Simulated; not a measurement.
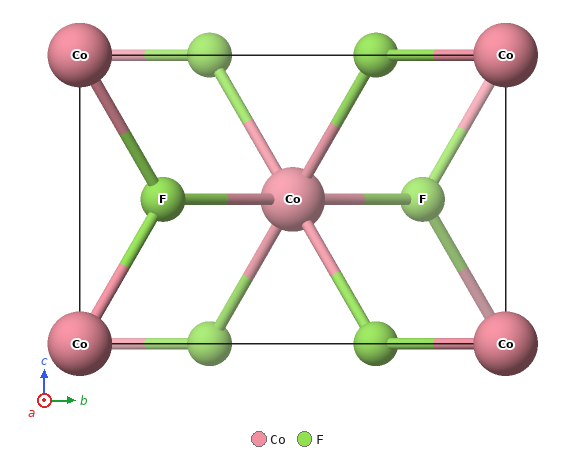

View along the a axis, drawn as a ball-and-stick model. Atoms at the boundary of the conventional unit cell (the box) are drawn once for each face, edge or corner they touch.

Size of the cell: a = 4.77 Å, b = 4.77 Å, c = 3.24 Å, α = 90.00°, β = 90.00°, γ = 90.00°.

Pairs joined by sticks: Co–F up to 2.38 Å (cut-off distances).

The composition is CoF2.

Question: What lies around Co?

Answer: Each Co has six F in a distorted octahedral arrangement at about 2.1 Å.

Question: Which atoms are bonded to F?

Answer: Three Co at about 2.1 Å.

Question: What extended units do the bonds make?

Answer: The bonds build a three-dimensional framework.

It goes back to a structure listed in the Materials Project. What is shown is the relaxed result from DFT PBE+U, scalar-relativistic, plane waves, PAW.

Cost: the PBE+U cell relaxation behind this (6 atoms in its input) took 1.8 min of wall time on one thread of Intel Xeon 6975P-C (Granite Rapids), with a peak memory of 0.69 GiB. The host was shared, so the time is rough. The program was a development build.
